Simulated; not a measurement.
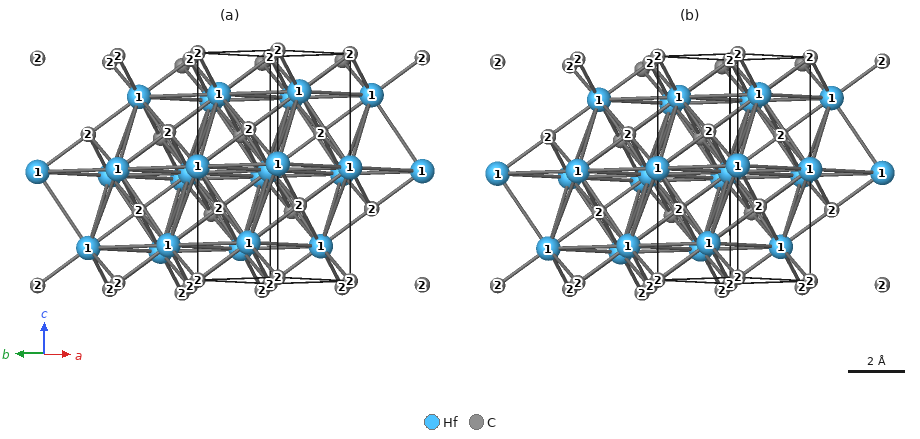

The structure of solid HfC (set up in R-3m) before (left) and after (right) a relaxation, at one scale.

The picture is a ball-and-stick view of the conventional cell (3 times the calculation's cell), repeated 2 × 3 × 1 with one cell outlined, seen from a free direction. Lengths and directions refer to the drawn axes.

Case: film's bulk on the substrate's plane, third vector and atoms relaxed.

Computed with DFT PBEsol, scalar-relativistic, plane waves, PAW. Set-up: plane-wave cutoff 420 eV; k-point mesh 12 × 12 × 13; occupations gaussian; smearing width 0.1 eV; no spin polarisation; cell relaxed at fixed a, b, gamma; force threshold 0.01 eV/Å; at most 50 steps.

### What changed between the two?

No atom moves by more than 0.005 Å relative to the cell. The volume changes by −1.6 %, with a = b unchanged at 3.183 Å, c 8.207 → 8.080 Å (−1.6 %). Near-neighbour distances that change, for instance: Hf1–Hf1 3.296 → 3.260 Å, Hf1–C2 2.291 → 2.278 Å. The space group stays R-3m (No. 166). After 2 accepted moves (4 points after the start) the energy has fallen by 4.9 meV per atom. All forces vanish by symmetry, so only the cell relaxes. Pressure: 4.78 GPa at the start and 9.11 GPa at the end. The line search rejected the trial step at point 1 of the run, counted from 0. The SCF was repeated once at an unchanged geometry on a basis and grid sized afresh for the cell, which shifted the energy by 0.3 meV per atom at most.

Cost: the PBEsol cell relaxation behind this (2 atoms in its input) needed 12 s (wall time) on 4 threads of Intel Xeon 6975P-C (Granite Rapids), with a peak memory of 0.59 GiB. The command was `dft run input.yaml --threads 4 --pin off --max-ram 10240MiB --backend cpu --events-out ev --progress --plain --runs-dir out`. The host was shared with other jobs. The program was a development build.
